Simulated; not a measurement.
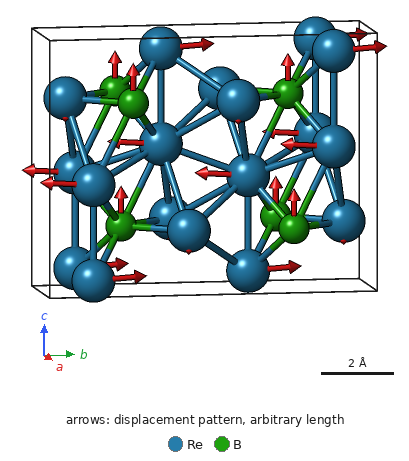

The lowest optical mode of a crystal of Re3B, space group Cmcm (No. 63), at the zone centre. Displacements are drawn as red arrows; their common scale and sign are arbitrary. The picture is a ball-and-stick view of the conventional cell (2 times the calculation's cell), seen slightly off an axis. Lengths and directions refer to the drawn axes.

These are results of an electronic-structure code, DFT LDA, scalar-relativistic, plane waves, PAW, not measurements.

The input:
```yaml
crystal:
  lattice:
    - [1.4336386298, -4.6388544802, 0.0]
    - [1.4336386298, 4.6388544802, 0.0]
    - [0.0, 0.0, 7.2390953555]
  atoms:
    - { symbol: Re, position: [0.5753624825, 0.4246375175, 0.25] }
    - { symbol: Re, position: [0.4246375175, 0.5753624825, 0.75] }
    - { symbol: Re, position: [0.8667395081, 0.1332604919, 0.0645751912] }
    - { symbol: Re, position: [0.1332604919, 0.8667395081, 0.5645751912] }
    - { symbol: Re, position: [0.1332604919, 0.8667395081, 0.9354248088] }
    - { symbol: Re, position: [0.8667395081, 0.1332604919, 0.4354248088] }
    - { symbol: B, position: [0.2546223748, 0.7453776252, 0.25] }
    - { symbol: B, position: [0.7453776252, 0.2546223748, 0.75] }
basis:
  ecutwfc: 420
kpoints:
  mp_grid: { grid: [12, 12, 6] }
hamiltonian:
  xc: lda
scf:
  occupations: { method: fermi_dirac, width: 0.15 }
output:
  eigenvalues: true
phonons:
  method: dfpt
  eigenvectors: true
```

Run as
```bash
dft run input.yaml --threads 2 --pin off --max-ram 6144MiB --backend cpu --events-out ev --progress --plain --runs-dir out
```

The frequencies depend somewhat on the k-mesh and the smearing.

Question: Is the structure stable against all modes at this point?

Answer: Yes: this softest mode has a real frequency, and so have all others here. That speaks for this wave vector alone: the rest of the zone isn't judged here. This is the B₁u mode at 87 cm⁻¹, the lowest optical level, infrared-active by symmetry. The kinetic energy is shared as Re 98 %, B 2 %. In this calculation the crystal has no gap, so free carriers would screen its infrared response.

Cost: the LDA phonon run behind this took 29 min (wall time) on 2 threads of Intel Xeon at 2.5 GHz (Skylake/Cascade Lake), with a peak memory of 3.9 GiB. The host was shared with other jobs. The program was a development build.
